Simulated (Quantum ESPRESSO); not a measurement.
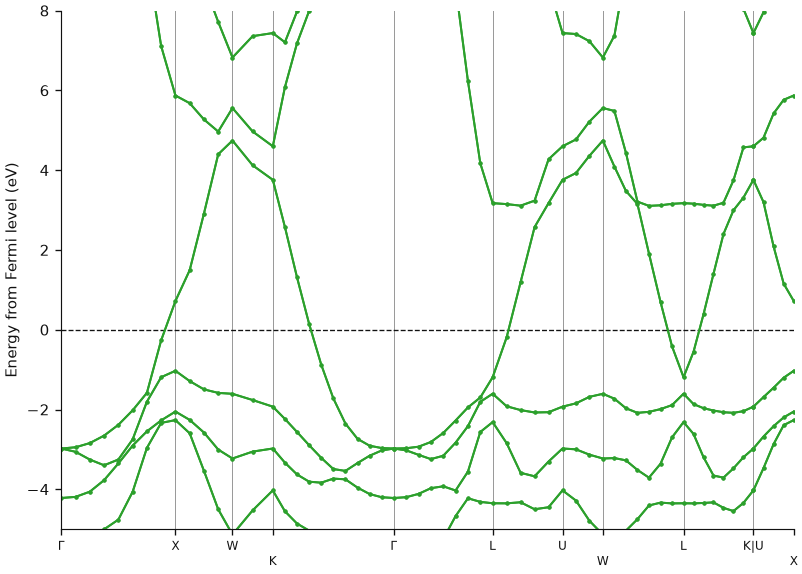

What does this figure show?

Band structure of fcc Au, space group Fm-3m (No. 225), 1 atom in the primitive cell (cubic a = 4.070 Å). Quantum ESPRESSO 7.5; PBE, PseudoDojo 0.4 FR PBE standard, spin-orbit coupling, no magnetisation, 11×11×11 k mesh, 1034 eV cutoff, Fermi-Dirac smearing of 0.05 eV. Energies are counted from the Fermi level. The path has few k points, so lines between them are rough.

A metal: bands cross the Fermi level along this path. At X the nearest levels lie 1.03 eV below and 0.72 eV above the Fermi level.

The k mesh is thin for a metal, so its Fermi level is uncertain. The cell is at 9 GPa in this functional. Bands are joined in order of energy, so crossings between the computed points show as kinks or gaps.

Timing: the PBE band structure with spin-orbit coupling behind this took 2.8 min (wall time) on one thread of Arm Neoverse N1. The host was shared, so the time is rough.
